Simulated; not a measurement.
# Run report: Ir, geometry relaxation (part 1 of 2)

System: Ir (slab, 8 atoms in the cell).
Method: DFT PBE+D3(BJ), scalar-relativistic, plane waves, PAW, no spin polarisation.

The structure derives from an entry of the Crystallography Open Database. The input holds or restrains some coordinates. Figures and captions count atoms from 1; the log counts them from 0 in places.

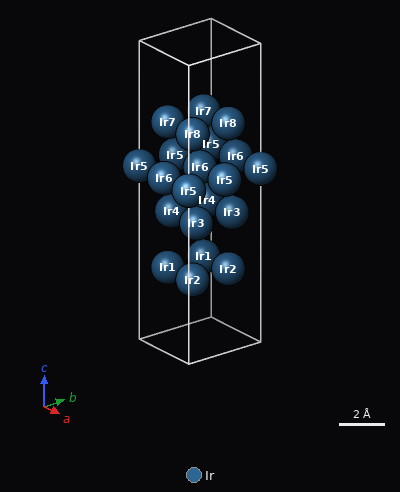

Fig. 1: The structure as given in the input (spheres-only view of the 1 × 2 repeat of the cell, with the vacuum cut short, seen slightly off an axis; atoms are numbered from 1 in the order of the input). An atom can appear more than once, as a periodic image.

## Key numbers

| quantity | value |
| --- | --- |
| outcome | converged under the restraints of the input |
| electrons treated | 136 |
| free energy | −95483.2819 eV |
| work function, top face | 5.43 eV |
| work function, bottom face | 5.45 eV |
| Fermi energy | 6.255 eV |
| gap on the k-point mesh | none (metallic) |
| final volume | 302.12 Å³ |
| work function (upper face) | 5.43 eV |
| largest force (length of the vector) at the end, held atoms and coordinates included | 0.295 eV/Å |
| hardware | 2 threads of Intel Xeon (Granite Rapids), 96 GiB of memory available, shared host |
| wall time | 48 s (CPU time 95 s) |
| peak memory | 0.88 GiB |

## Remarks

The program warns: the exchange-correlation potential is rough where the density is thin. Spin–orbit coupling is left out, which matters for Ir.

## Input file
```yaml
crystal:
  lattice:
    - [5.4313532988, 0.0, 0.0]
    - [-1.3578383247, 2.3518449668, 0.0]
    - [0.0, 0.0, 23.6520220974]
  atoms:
    - { symbol: Ir, position: [0.3333333333, 0.3333333333, 0.3593773067] }
    - { symbol: Ir, position: [0.8333333333, 0.3333333333, 0.3593773067] }
    - { symbol: Ir, position: [0.6666666667, 0.6666666667, 0.4531257689] }
    - { symbol: Ir, position: [0.1666666667, 0.6666666667, 0.4531257689] }
    - { symbol: Ir, position: [0.0, 0.0, 0.5468742311] }
    - { symbol: Ir, position: [0.5, 0.0, 0.5468742311] }
    - { symbol: Ir, position: [0.3333333333, 0.3333333333, 0.6406226933] }
    - { symbol: Ir, position: [0.8333333333, 0.3333333333, 0.6406226933] }
basis:
  ecutwfc: 420
kpoints:
  mp_grid: { grid: [6, 12, 1] }
hamiltonian:
  xc: pbe
  dispersion: d3bj
scf:
  occupations: { method: gaussian, width: 0.1 }
output:
  forces: true
  eigenvalues: true
  write_density: true
  write_potential: true
  elf: true
  volumetric_format: npy
relax:
  adjacent_minimum: "off"
  f_tol: 0.03
  max_steps: 70
  constraints: [{ sites: [0, 1, 2, 3] }]
efield:
  axis: 3
  dipole_correction: true
```

Launch command:
```bash
dft run input.yaml --threads 2 --pin off --max-ram 5120MiB --backend cpu --events-out ev --progress --plain --runs-dir out
```

## The program's output
```
Engine: dft, x86_64-unknown-linux-gnu
Pseudopotentials: kind: paw
Pseudopotential: Ir, paw, valence charge 17, recommended cutoff 420 eV (normal), Ir.paw
Functional definition: PBE
  parameter kappa = 0.804
  parameter beta = 0.06672455060314922
  exchange = pbe_x(kappa = kappa, mu = beta*pi^2/3)
  correlation = pbe_c(beta = beta)
Crystal: 8 atoms, lattice volume = 302.124 Å³
Basis set: ecut = 420 eV, 5905 PW (Γ), exchange–correlation on 80×40×320 points (8 copies of the dense FFT grid, shifted against one another)
Bands: 82, of which v1, the nominal top of the filled ones, is band 68 counted from 1 (67 counted from 0)
Symmetry: 4 space group operations
k-points: 25 of 72 (time reversal used)
Non-local potential: Ir, projectors of the file, l = 0: 3, l = 1: 2, l = 2: 2, l = 3: 1
PAW form: soft (Blöchl's): semilocal exchange-correlation on the pseudo side does not see the compensation charge
PAW one-centre angular grid: Ir, 590 points (default); XC on 64 Gauss nodes
Initial density: superposition of atomic densities (neutral atoms: chi_scale 0, normalization atom), corrected by the library's trained network
Initial wavefunctions: pseudopotential atomic-orbital guess
Functional: x = pbe(κ = 0.804, μ = 0.2195149727645171), c = pbe(β = 0.06672455060314922)
SCF iter   1: F=—  HF=-95483.267697 eV  |F-HF|=—  |Δ(HF+E_count)|=         —  Δρ=6.45e-3  dr2=6.53e-1  ethr=1.77e-3  p=0.000 e·Å  D=9.03e-14 V/Å  ΔV_dip=-0.00 eV  dr2_dipole=3.01e-7  V_vac-E_F(+/−)=5.16/5.16 eV  ⟨swp⟩=7.6  Hψ=8836  notcnv=0  defer=15
efield: sawtooth ramp at fractional position 0.9500 (placed from the atoms, in the widest stretch of the axis that holds none; the zero of the levels goes with the place), width 0.1000; the density the first Hamiltonian is built on has a dipole p = 0.000 e·Å; the dipole correction subtracts the counter field D = 9.03e-14 V/Å, which shifts the + side's vacuum level by -0.00 eV against the − side's; the planar-averaged density in the ramp window peaks in size at 3.7e-5 e/Å³
preconditioner: auto → LDOS  [metal: Δε(μ)=0.060 eV  Ē_g=6.229 eV  σ=0.100 eV  W_gap=0.33  n_scr=56 (ndim 8)  ℏωp=18.1 eV  f_vac=0.564  D(μ)=9.04/eV (n_scr^D=48)  β→1.0]
SCF iter   2: F=—  HF=-95483.267500 eV  |F-HF|=—  |Δ(HF+E_count)|=   1.97e-4  Δρ=2.76e-3  dr2=4.55e-2  ethr=4.80e-4  p=0.000 e·Å  D=2.85e-5 V/Å  ΔV_dip=-0.00 eV  dr2_dipole=1.85e-8  V_vac-E_F(+/−)=5.40/5.40 eV  ⟨swp⟩=1.5  Hψ=2522  notcnv=0  defer=62
SCF iter   3: F=—  HF=-95483.261625 eV  |F-HF|=—  |Δ(HF+E_count)|=   5.88e-3  Δρ=9.60e-4  dr2=5.19e-3  ethr=3.35e-5  p=0.000 e·Å  D=7.88e-6 V/Å  ΔV_dip=-0.00 eV  dr2_dipole=7.53e-8  V_vac-E_F(+/−)=5.44/5.44 eV  ⟨swp⟩=2.1  Hψ=2813  notcnv=0  defer=62
SCF iter   4: F=—  HF=-95483.261399 eV  |F-HF|=—  |Δ(HF+E_count)|=   2.25e-4  Δρ=1.77e-4  dr2=1.25e-4  ethr=3.81e-6  p=0.000 e·Å  D=6.37e-6 V/Å  ΔV_dip=-0.00 eV  dr2_dipole=1.46e-8  V_vac-E_F(+/−)=5.44/5.44 eV  ⟨swp⟩=1.4  Hψ=2167  notcnv=0  defer=62
iter 5 did not close the SCF: its close was put off for the readings that it lacked (scf_convergence_deferred on its scf_iter line)
SCF iter   5: F=-95483.261432 eV  HF=-95483.261442 eV  |F-HF|=1.03e-5  |Δ(HF+E_count)|=   4.26e-5  Δρ=5.23e-5  dr2=1.67e-5  ethr=9.19e-8  p=0.000 e·Å  D=2.34e-6 V/Å  ΔV_dip=-0.00 eV  dr2_dipole=3.52e-10  V_vac-E_F(+/−)=5.45/5.45 eV  ⟨swp⟩=2.8  Hψ=3990  notcnv=0  defer=62
SCF iter   6: F=-95483.261434 eV  HF=-95483.261443 eV  |F-HF|=9.63e-6  |Δ(HF+E_count)|=   1.55e-6  Δρ=3.41e-5  dr2=1.12e-5  ethr=1.22e-8  p=-0.000 e·Å  D=-3.08e-7 V/Å  ΔV_dip=0.00 eV  dr2_dipole=3.10e-11  V_vac-E_F(+/−)=5.45/5.45 eV  ⟨swp⟩=20.0  Hψ=21591  notcnv=0
SCF 1 converged in 6 iterations: F = -95483.261434 eV  dr2 = 1.12e-5
  greatest PAW one-centre occupation: 1.000 electrons in one spin orbital (limit 2), on the Ir atom at site 3 (counted from 0), in its partial waves of l = 0
relax step   1: F+E_penalty+E_count = -95483.26143373 eV  Δ(F+E_penalty+E_count) = +0.000e0 eV  max|allowed force component| = 3.406e-1 eV/Å  Δτ_max = 0.0000 Å  (6 SCF iters, dr2 threshold 2.25e-5 eV, accepted)
Initial density: handed on by an earlier stage of this run
Initial wavefunctions: those handed on with the density
iter 1 solved again at ethr=1.29e-3 eV; its pass at ethr=3.10e-3 eV (dr2=1.75e0 eV) is discarded
SCF iter   1: F=—  HF=-95483.257474 eV  |F-HF|=—  |Δ(HF+E_count)|=         —  Δρ=9.19e-3  dr2=1.71e0  ethr=1.29e-3  p=-0.000 e·Å  D=-5.08e-7 V/Å  ΔV_dip=0.00 eV  dr2_dipole=7.30e-1  V_vac-E_F(+/−)=5.43/5.43 eV  ⟨swp⟩=1.5  Hψ=7178  notcnv=0  defer=114
efield: sawtooth ramp at fractional position 0.9500 (handed on by an earlier solve), width 0.1000; the density the first Hamiltonian is built on has a dipole p = -0.000 e·Å; the dipole correction subtracts the counter field D = -5.08e-7 V/Å, which shifts the + side's vacuum level by +0.00 eV against the − side's; the planar-averaged density in the ramp window peaks in size at 2.7e-6 e/Å³
preconditioner: auto → LDOS  [metal: Δε(μ)=0.071 eV  Ē_g=6.404 eV  σ=0.100 eV  W_gap=0.37  n_scr=56 (ndim 8)  ℏωp=18.1 eV  f_vac=0.573  D(μ)=8.53/eV (n_scr^D=42)  β→1.0]
SCF iter   2: F=—  HF=-95483.233817 eV  |F-HF|=—  |Δ(HF+E_count)|=   2.37e-2  Δρ=3.21e-3  dr2=7.54e-2  ethr=1.26e-3  p=0.014 e·Å  D=8.46e-3 V/Å  ΔV_dip=-0.20 eV  dr2_dipole=9.57e-3  V_vac-E_F(+/−)=5.28/5.48 eV  ⟨swp⟩=2.0  Hψ=2894  notcnv=0  defer=115
SCF iter   3: F=—  HF=-95483.225694 eV  |F-HF|=—  |Δ(HF+E_count)|=   8.12e-3  Δρ=1.83e-3  dr2=3.26e-2  ethr=5.54e-5  p=0.001 e·Å  D=4.07e-4 V/Å  ΔV_dip=-0.01 eV  dr2_dipole=1.61e-3  V_vac-E_F(+/−)=5.42/5.43 eV  ⟨swp⟩=2.6  Hψ=3548  notcnv=0  defer=117
SCF iter   4: F=—  HF=-95483.218729 eV  |F-HF|=—  |Δ(HF+E_count)|=   6.96e-3  Δρ=2.64e-4  dr2=2.85e-4  ethr=2.40e-5  p=0.005 e·Å  D=2.80e-3 V/Å  ΔV_dip=-0.07 eV  dr2_dipole=1.69e-5  V_vac-E_F(+/−)=5.38/5.44 eV  ⟨swp⟩=2.4  Hψ=3061  notcnv=0  defer=117
SCF iter   5: F=—  HF=-95483.218750 eV  |F-HF|=—  |Δ(HF+E_count)|=   2.06e-5  Δρ=1.11e-4  dr2=1.00e-4  ethr=2.09e-7  p=0.004 e·Å  D=2.34e-3 V/Å  ΔV_dip=-0.06 eV  dr2_dipole=3.29e-6  V_vac-E_F(+/−)=5.39/5.44 eV  ⟨swp⟩=3.0  Hψ=4083  notcnv=0  defer=118
SCF iter   6: F=—  HF=-95483.218744 eV  |F-HF|=—  |Δ(HF+E_count)|=   5.93e-6  Δρ=3.89e-5  dr2=9.04e-6  ethr=7.35e-8  p=0.004 e·Å  D=2.12e-3 V/Å  ΔV_dip=-0.05 eV  dr2_dipole=6.24e-7  V_vac-E_F(+/−)=5.39/5.44 eV  ⟨swp⟩=2.3  Hψ=2997  notcnv=0  defer=118
SCF iter   7: F=-95483.218748 eV  HF=-95483.218747 eV  |F-HF|=1.31e-6  |Δ(HF+E_count)|=   3.34e-6  Δρ=1.52e-5  dr2=8.49e-7  ethr=5.33e-9  p=0.003 e·Å  D=2.05e-3 V/Å  ΔV_dip=-0.05 eV  dr2_dipole=4.73e-9  V_vac-E_F(+/−)=5.39/5.44 eV  ⟨swp⟩=22.9  Hψ=20822  notcnv=0
SCF 2 converged in 7 iterations: F = -95483.218748 eV  dr2 = 8.49e-7
  greatest PAW one-centre occupation: 1.000 electrons in one spin orbital (limit 2), on the Ir atom at site 5 (counted from 0), in its partial waves of l = 0
relax step   2: F+E_penalty+E_count = -95483.21874849 eV  Δ(F+E_penalty+E_count) = +4.269e-2 eV  max|allowed force component| = 7.023e-1 eV/Å  Δτ_max = 0.1544 Å  (7 SCF iters, dr2 threshold 7.25e-6 eV, rejected (line search))
iter 1 solved again at ethr=4.84e-4 eV; its pass at ethr=3.10e-3 eV (dr2=6.59e-1 eV) is discarded
SCF iter   1: F=—  HF=-95483.298421 eV  |F-HF|=—  |Δ(HF+E_count)|=         —  Δρ=5.79e-3  dr2=7.30e-1  ethr=4.84e-4  p=0.003 e·Å  D=2.05e-3 V/Å  ΔV_dip=-0.05 eV  dr2_dipole=3.16e-1  V_vac-E_F(+/−)=5.41/5.46 eV  ⟨swp⟩=1.9  Hψ=6826  notcnv=0  defer=123
efield: sawtooth ramp at fractional position 0.9500 (handed on by an earlier solve), width 0.1000; the density the first Hamiltonian is built on has a dipole p = 0.003 e·Å; the dipole correction subtracts the counter field D = 2.05e-3 V/Å, which shifts the + side's vacuum level by -0.05 eV against the − side's; the planar-averaged density in the ramp window peaks in size at 1.3e-6 e/Å³
eigensolver tolerance schedule calibrated: the retry pair's looser diagonalisation under-reported the residual by θ = 0.10 (0.12/decade); ethr = c·dr2/N_el runs at the constant in force after the calibration composes with the one it found (an armed cap, an earlier calibration), c = 6.9e-2
preconditioner: auto → LDOS  [metal: Δε(μ)=0.069 eV  Ē_g=6.293 eV  σ=0.100 eV  W_gap=0.38  n_scr=56 (ndim 8)  ℏωp=18.1 eV  f_vac=0.565  D(μ)=9.07/eV (n_scr^D=52)  β→1.0]
SCF iter   2: F=—  HF=-95483.286809 eV  |F-HF|=—  |Δ(HF+E_count)|=   1.16e-2  Δρ=2.06e-3  dr2=2.36e-2  ethr=3.68e-4  p=-0.003 e·Å  D=-1.92e-3 V/Å  ΔV_dip=0.05 eV  dr2_dipole=7.58e-5  V_vac-E_F(+/−)=5.48/5.44 eV  ⟨swp⟩=2.0  Hψ=2818  notcnv=0  defer=123
SCF iter   3: F=—  HF=-95483.288003 eV  |F-HF|=—  |Δ(HF+E_count)|=   1.19e-3  Δρ=1.77e-3  dr2=2.82e-2  ethr=1.19e-5  p=0.004 e·Å  D=2.18e-3 V/Å  ΔV_dip=-0.05 eV  dr2_dipole=2.48e-8  V_vac-E_F(+/−)=5.40/5.45 eV  ⟨swp⟩=3.3  Hψ=4431  notcnv=0  defer=123
SCF iter   4: F=—  HF=-95483.282014 eV  |F-HF|=—  |Δ(HF+E_count)|=   5.99e-3  Δρ=2.51e-4  dr2=4.80e-4  ethr=1.19e-5  p=0.001 e·Å  D=3.30e-4 V/Å  ΔV_dip=-0.01 eV  dr2_dipole=1.06e-7  V_vac-E_F(+/−)=5.44/5.44 eV  ⟨swp⟩=2.1  Hψ=3112  notcnv=0  defer=123
SCF iter   5: F=—  HF=-95483.281894 eV  |F-HF|=—  |Δ(HF+E_count)|=   1.19e-4  Δρ=7.52e-5  dr2=4.96e-5  ethr=2.42e-7  p=0.001 e·Å  D=5.12e-4 V/Å  ΔV_dip=-0.01 eV  dr2_dipole=3.95e-6  V_vac-E_F(+/−)=5.43/5.44 eV  ⟨swp⟩=3.0  Hψ=4015  notcnv=0  defer=123
SCF iter   6: F=—  HF=-95483.281930 eV  |F-HF|=—  |Δ(HF+E_count)|=   3.52e-5  Δρ=2.42e-5  dr2=4.10e-6  ethr=2.50e-8  p=0.001 e·Å  D=6.23e-4 V/Å  ΔV_dip=-0.01 eV  dr2_dipole=4.14e-7  V_vac-E_F(+/−)=5.43/5.45 eV  ⟨swp⟩=2.1  Hψ=2986  notcnv=0  defer=125
SCF iter   7: F=—  HF=-95483.281931 eV  |F-HF|=—  |Δ(HF+E_count)|=   1.75e-6  Δρ=9.45e-6  dr2=4.40e-7  ethr=2.07e-9  p=0.001 e·Å  D=6.68e-4 V/Å  ΔV_dip=-0.02 eV  dr2_dipole=1.98e-8  V_vac-E_F(+/−)=5.43/5.45 eV  ⟨swp⟩=3.0  Hψ=3652  notcnv=0  defer=125
SCF iter   8: F=-95483.281932 eV  HF=-95483.281932 eV  |F-HF|=4.40e-8  |Δ(HF+E_count)|=   5.14e-7  Δρ=2.95e-6  dr2=6.78e-8  ethr=5.04e-11  p=0.001 e·Å  D=7.07e-4 V/Å  ΔV_dip=-0.02 eV  dr2_dipole=2.69e-8  V_vac-E_F(+/−)=5.43/5.45 eV  ⟨swp⟩=21.2  Hψ=18367  notcnv=0
SCF 3 converged in 8 iterations: F = -95483.281932 eV  dr2 = 6.78e-8
relax step   3: F+E_penalty+E_count = -95483.28193192 eV  Δ(F+E_penalty+E_count) = -2.050e-2 eV  max|allowed force component| = 2.147e-2 eV/Å  Δτ_max = 0.0609 Å  (8 SCF iters, accepted)
```

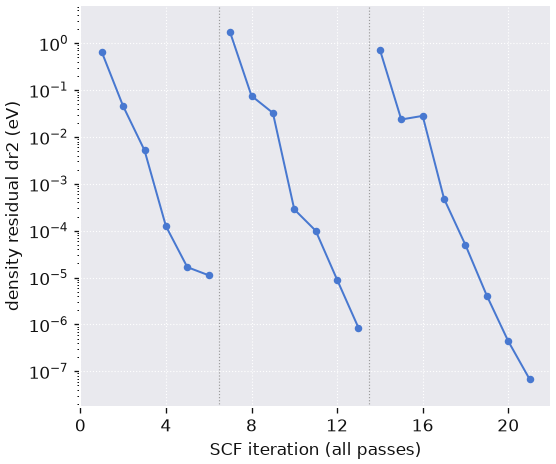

Fig. 2: Convergence of the self-consistent field: density residual dr2 against the SCF iteration. The dotted lines part the SCF passes of the relaxation: geometry steps, rejected trials and re-solves on a re-selected basis. The passes take 6, 7 and 8 iterations.

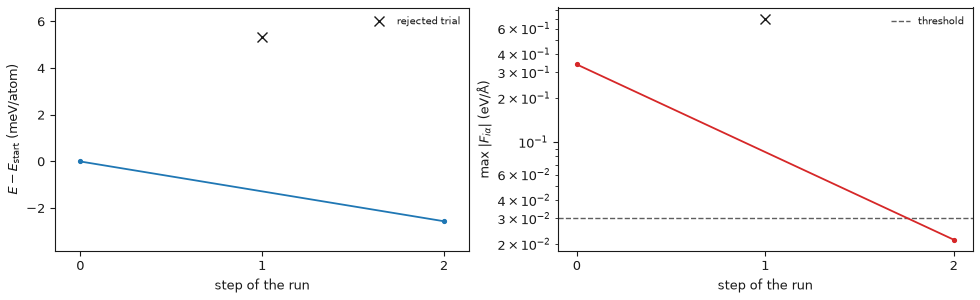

Fig. 3: Progress of the restrained relaxation, step by step (the first geometry is step 0 here and step 1 in the log).

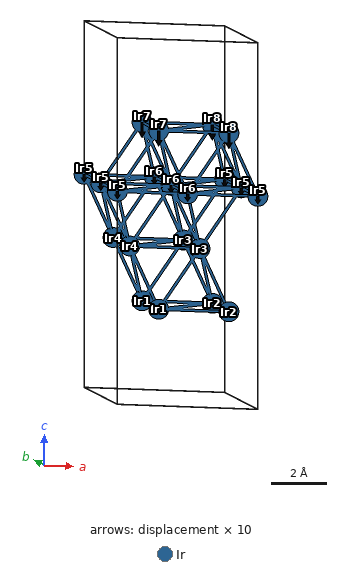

Fig. 4: The starting structure with the displacements as black arrows, magnified 10 times (ball-and-stick view of the 1 × 2 repeat of the cell, with the vacuum cut short, seen slightly off an axis). The largest moves, 0.061 Å, are those of Ir7 and Ir8. The lattice vectors keep their values. Among the contacts that change: Ir3–Ir5 2.716 → 2.690 Å. The energy falls by 2.6 meV per atom in 2 geometry steps. Largest force component left free by the constraints: 0.34 eV/Å at the start, 0.021 eV/Å at the end. The line search rejected the trial step at point 1 (counted from 0) and went back. (Atoms are counted from 1 in the order of the input.)
